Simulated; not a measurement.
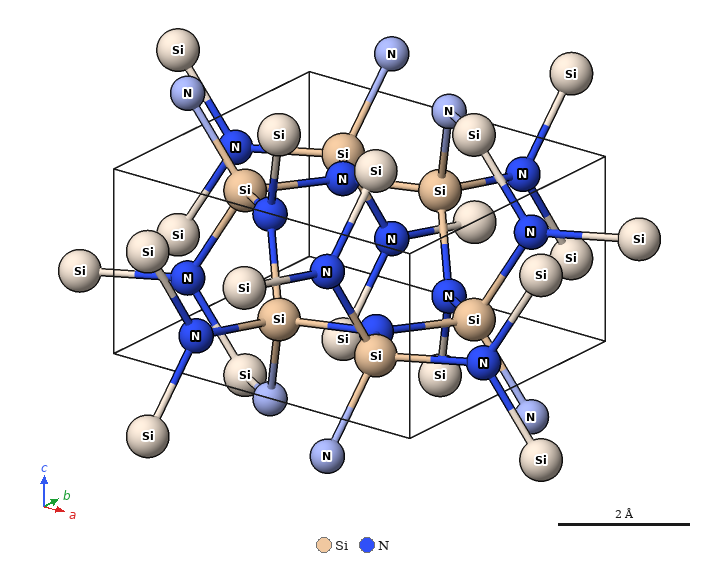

This ball-and-stick model is shown slightly off an axis. The conventional unit cell is outlined; an atom on or near a face, edge or corner is repeated at each equivalent position. Atoms of adjacent cells appear where they bond to atoms in the box, in fainter colours.

Si3N4, space group P6_3/m (No. 176), a = 7.606 Å, b = 7.606 Å, c = 2.906 Å, α = 90.00°, β = 90.00°, γ = 120.00°. It goes back to a structure listed in the Materials Project. Earlier steps of the study may have refined or changed the cell and positions. It went into a calculation with the program.

This one geometry was computed with an electronic-structure code (DFT, plane waves, PAW) at four levels of theory: PBE, PBE0, r2SCAN and HSE06. It was relaxed beforehand with r2SCAN.

Which level gives the highest pressure at this volume, and what does that say about its equilibrium volume?

Highest: PBE (5.7 GPa), which points to the largest equilibrium volume. Lowest, with the smallest volume: PBE0 (-0.8 GPa) and HSE06 (-0.7 GPa). Levels within 0.5 GPa of each other can't be told apart.

How does the band gap change with the level of theory?

PBE: a gap of 4.34 eV, indirect; r2SCAN: a gap of 4.99 eV, indirect; HSE06: a gap of 5.77 eV, indirect; PBE0: a gap of 6.54 eV, indirect.

Collect the results in a table.

| level | cutoff (eV) | k-mesh of the run's cell | gap (eV) | pressure (GPa) |
| --- | --- | --- | --- | --- |
| PBE | 420 | 6×6×8 | 4.34 | 5.7 |
| PBE0 | 420 | 3×3×6 | 6.54 | -0.8 |
| r2SCAN | 500 | 6×6×8 | 4.99 | 0.0 |
| HSE06 | 420 | 3×3×6 | 5.77 | -0.7 |

Gaps are taken on the k-mesh, the band path or extra points of each run.

Wall times with 14 atoms in the input: r2SCAN single point, 17 s; PBE band structure, 23 s; PBE0 single point, 74 s; HSE06 single point, 80 s. They ran on one NVIDIA H100 GPU, with 2 threads of AMD EPYC 7R13 (Zen 3). The times give a sense of scale, and aren't a controlled comparison. The hosts were shared with other jobs. The program was a development build.
